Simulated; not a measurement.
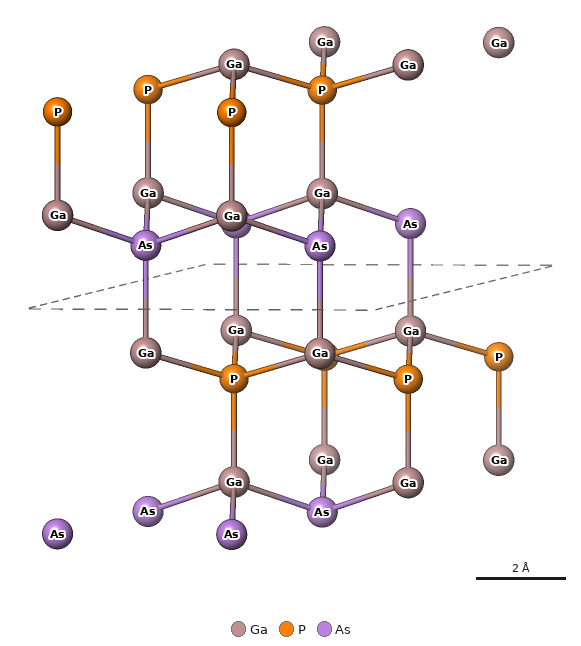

Crystalline Ga2AsP (R3m): the crystal is pulled apart rigidly along the normal of the (0 0 −1) plane of the conventional cell, at a cut between a plane of Ga below and one of As above, 2.45 Å apart. One cut stands in each cell, which starts 19.3 Å high; nothing is relaxed, and the dashed outline marks the cut. The picture shows the perfect crystal around the cut (dashed). Style: ball-and-stick. Shown: the layers on both sides of the cut, from the side, nearly along the cut plane.

Method: DFT r2SCAN, scalar-relativistic, plane waves, PAW. (plane-wave cutoff 500 eV; k-point mesh 8 × 8 × 2; occupations gaussian; smearing width 0.05 eV; no spin polarisation). Energies (free energies at the smearing named) are counted from the cell as listed in its source, which wasn't relaxed.

Input file:
```yaml
crystal:
  lattice:
    - [-1.965109438, -3.4036693891, 0.0]
    - [1.965109438, -3.4036693891, 0.0]
    - [0.0, 0.0, 19.2517946175]
  atoms:
    - { symbol: Ga, position: [1.0, 1.0, 0.9975557] }
    - { symbol: Ga, position: [0.3333333333, 0.3333333333, 0.3308890333] }
    - { symbol: Ga, position: [0.6666666667, 0.6666666667, 0.6642223667] }
    - { symbol: Ga, position: [1.0, 1.0, 0.50249104] }
    - { symbol: Ga, position: [0.3333333333, 0.3333333333, 0.8358243733] }
    - { symbol: Ga, position: [0.6666666667, 0.6666666667, 0.1691577067] }
    - { symbol: P, position: [1.0, 1.0, 0.62501978] }
    - { symbol: P, position: [0.3333333333, 0.3333333333, 0.9583531133] }
    - { symbol: P, position: [0.6666666667, 0.6666666667, 0.2916864467] }
    - { symbol: As, position: [1.0, 1.0, 0.12493347] }
    - { symbol: As, position: [0.3333333333, 0.3333333333, 0.4582668033] }
    - { symbol: As, position: [0.6666666667, 0.6666666667, 0.7916001367] }
basis:
  ecutwfc: 500
kpoints:
  mp_grid: { grid: [8, 8, 2] }
hamiltonian:
  xc: r2scan
scf:
  occupations: { method: gaussian, width: 0.05 }
output:
  forces: true
  stress: true
  eigenvalues: true
  write_density: true
  write_potential: true
  elf: true
  volumetric_format: npy
```

Run as
```bash
dft run input.yaml --threads 2 --pin off --max-ram 5120MiB --backend cpu --events-out ev --progress --plain --runs-dir out
```

Question: Predict the energy profile (the opening: −0.30, −0.15, 0.00, 0.25, 0.50, 0.75, 1.00, 1.50, 2.00, 3.00, 4.50, 6.00 Å).

Answer:
| opening (Å) | ΔE per area (J/m²) |
| --- | --- |
| −0.30 | 0.588 |
| −0.15 | 0.118 |
| 0.00 | 0.000 |
| 0.25 | 0.202 |
| 0.50 | 0.610 |
| 0.75 | 1.061 |
| 1.00 | 1.488 |
| 1.50 | 2.155 |
| 2.00 | 2.575 |
| 3.00 | 2.933 |
| 4.50 | 3.029 |
| 6.00 | 3.049 |

At the widest opening, 6.00 Å, the energy has risen by 3.049 J/m², where the curve has levelled off: this is the ideal work of separation, the sum of the two unrelaxed surface energies of a slab 19.3 Å thick. The steepest rise lies between 0.50 Å and 0.75 Å, with a mean traction of about 18 GPa. Pressing the cut together by 0.30 Å costs 0.588 J/m². The band gap on the mesh, 1.46 eV in the reference, closes at 1.50 Å, 2.00 Å, 3.00 Å, 4.50 Å, 6.00 Å.

Run times: 12 of the runs behind this (r2SCAN single point; inputs of 12 atoms) needed 10 to 29 s of wall time each (median 15 s), on 2 threads of AMD EPYC 9R45 (Zen 5). The hosts were shared with other jobs. The program was a development build.
